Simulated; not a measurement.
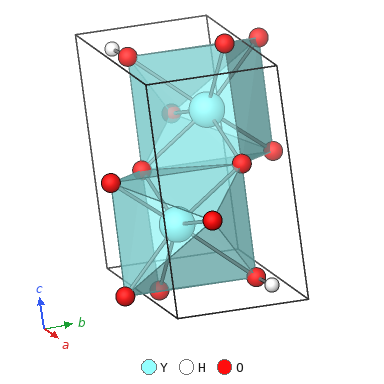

System: YHO₂, space group P2_1/m (No. 11). The picture shows the cell.

Input of the run:
```
crystal:
  lattice:
    - [4.3031755004, 0.0, 0.0023583723]
    - [0.0, 3.6382143315, 0.0]
    - [-1.9399898431, 0.0, 5.6395610115]
  atoms:
    - { symbol: "Y", position: [0.3318393291, 0.75, 0.6888341021] }
    - { symbol: "Y", position: [0.6681606709, 0.25, 0.3111658979] }
    - { symbol: H, position: [0.0200398615, 0.25, 0.9222698504] }
    - { symbol: H, position: [0.9799601385, 0.75, 0.0777301496] }
    - { symbol: O, position: [0.233947952, 0.25, 0.4492219668] }
    - { symbol: O, position: [0.766052048, 0.75, 0.5507780332] }
    - { symbol: O, position: [0.2497011359, 0.25, 0.9381559963] }
    - { symbol: O, position: [0.7502988641, 0.75, 0.0618440037] }
kpoints:
  mp_grid: { grid: [6, 6, 4] }
hamiltonian:
  xc: r2scan
scf:
  occupations: { method: fixed }
dielectric: {}
```

Command:
```bash
dft run input.yaml --threads 4 --pin off --max-ram 5529MiB --backend cpu --events-out ev --progress --plain --runs-dir out
```

Method: Born effective charges by linear response at the zone centre, in units of the proton charge, Cartesian axes of the given cell; DFT, r2SCAN, plane waves, PAW. Level: r2SCAN, no spin polarisation.

- periodic directions: 3
- potentials: PAW
- wave cutoff: 500 eV
- k mesh: 6×6×4

Describe the result: the mean Born effective charge of each atom. The cases: Y 1; Y 2; H 1; H 2; O 1; O 2; O 3; O 4.

Y 1 and Y 2 share the largest size, 3.60 e, and the charges add up to 0.00 e. O 1 and O 2 are equally anisotropic; for O 1: its diagonal components run from −2.80 to −1.82 e.

```tsv
atom	mean Born effective charge (e)	Born charge xx (e)	Born charge zz (e)
Y 1	3.60	3.718	3.377
Y 2	3.60	3.718	3.377
H 1	0.40	0.293	0.416
H 2	0.40	0.293	0.416
O 1	-2.36	-2.799	-1.816
O 2	-2.36	-2.799	-1.816
O 3	-1.64	-1.212	-1.977
O 4	-1.64	-1.212	-1.977
```

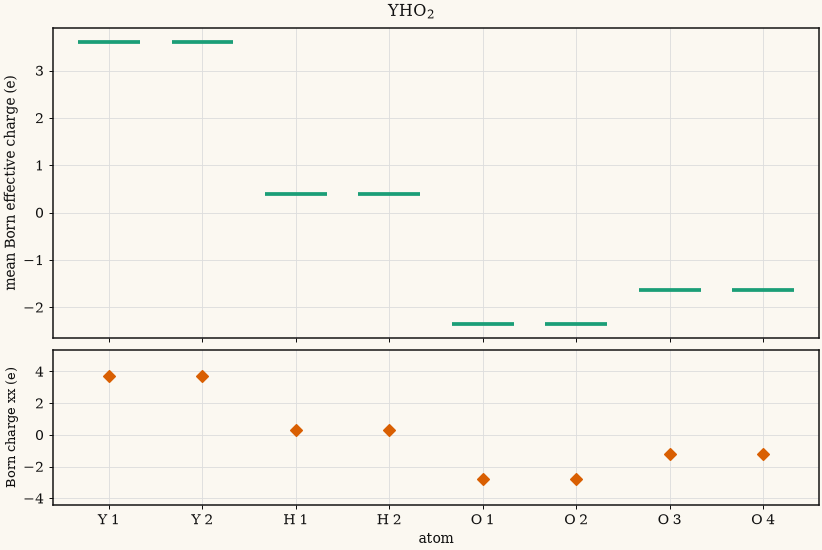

Run time: the run behind this (8 atoms in its input) needed 2 min of wall time on 4 threads of Intel Xeon Platinum 8375C (Ice Lake), with a peak memory of 1.8 GiB. The host was shared with other jobs. The program was a development build.
